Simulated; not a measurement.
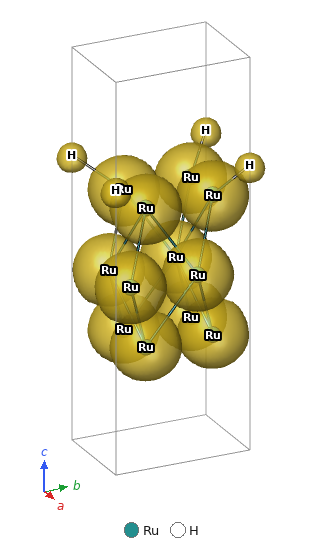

*HRu12 (slab). Isosurface of the valence charge density (pseudo) at 0.6 e/Å³ (yellow), seen slightly off an axis. Sticks mark near contacts.*

Computed without spin polarisation.

The calculation used DFT PBE+D3(BJ), scalar-relativistic, plane waves, PAW.

Input file:

```
crystal:
  lattice:
    - [5.3951895545, 0.0, 0.0]
    - [-2.6975947773, 4.6723712124, 0.0]
    - [0.0, 0.0, 23.2658179923]
  atoms:
    - { symbol: Ru, position: [0.1666666667, 0.3333333333, 0.3653428391] }
    - { symbol: Ru, position: [0.1666666667, 0.8333333333, 0.3653428391] }
    - { symbol: Ru, position: [0.6666666667, 0.3333333333, 0.3653428391] }
    - { symbol: Ru, position: [0.6666666667, 0.8333333333, 0.3653428391] }
    - { symbol: Ru, position: [0.3333333333, 0.1666666667, 0.4543493944] }
    - { symbol: Ru, position: [0.3333333333, 0.6666666667, 0.4543493944] }
    - { symbol: Ru, position: [0.8333333333, 0.1666666667, 0.4543493944] }
    - { symbol: Ru, position: [0.8333333333, 0.6666666667, 0.4543493944] }
    - { symbol: Ru, position: [0.1666666667, 0.3333333333, 0.5433560987] }
    - { symbol: Ru, position: [0.1666666667, 0.8333333333, 0.5433560987] }
    - { symbol: Ru, position: [0.6666666667, 0.3333333333, 0.5433560987] }
    - { symbol: Ru, position: [0.6666666667, 0.8333333333, 0.5433560987] }
    - { symbol: H, position: [0.0, 0.0, 0.5803201978] }
basis:
  ecutwfc: 420
kpoints:
  mp_grid: { grid: [6, 6, 1] }
hamiltonian:
  xc: pbe
  dispersion: d3bj
scf:
  occupations: { method: gaussian, width: 0.1 }
output:
  forces: true
  eigenvalues: true
  write_density: true
  write_potential: true
  elf: true
  volumetric_format: npy
relax:
  adjacent_minimum: "off"
  f_tol: 0.03
  max_steps: 70
  constraints: [{ sites: [0, 1, 2, 3] }]
efield:
  axis: 3
  dipole_correction: true
```

Launched as:

```sh
dft run input.yaml --threads 2 --pin off --max-ram 5120MiB --backend cpu --events-out ev --progress --plain --runs-dir out
```

The fields are those of the relaxed geometry.

**What does this surface tell about the bonding?**

At this value the density breaks into separate islands; it holds about 80 % of the electrons treated as valence (semicore included). It bridges none of the near contacts. It is pinched off along the shortest Ru–H (1.91 Å) and Ru–Ru (2.58 Å) contacts. On the grid the lowest density along these lines, outside the cores, is 0.5 e/Å³ (Ru–H, 1.91 Å) and 0.49 e/Å³ (Ru–Ru, 2.58 Å).

**Does the calculation make it a metal, or give it a gap?**

It has no gap at the Fermi level at this level of theory.

A run of the PBE+D3(BJ) relaxation behind this (13 atoms in its input) took 3.9 min of wall time on 2 threads of Intel Xeon at 2.5 GHz (Skylake/Cascade Lake), with a peak memory of 1.2 GiB. The host was shared, so the time is rough. The program was a development build.
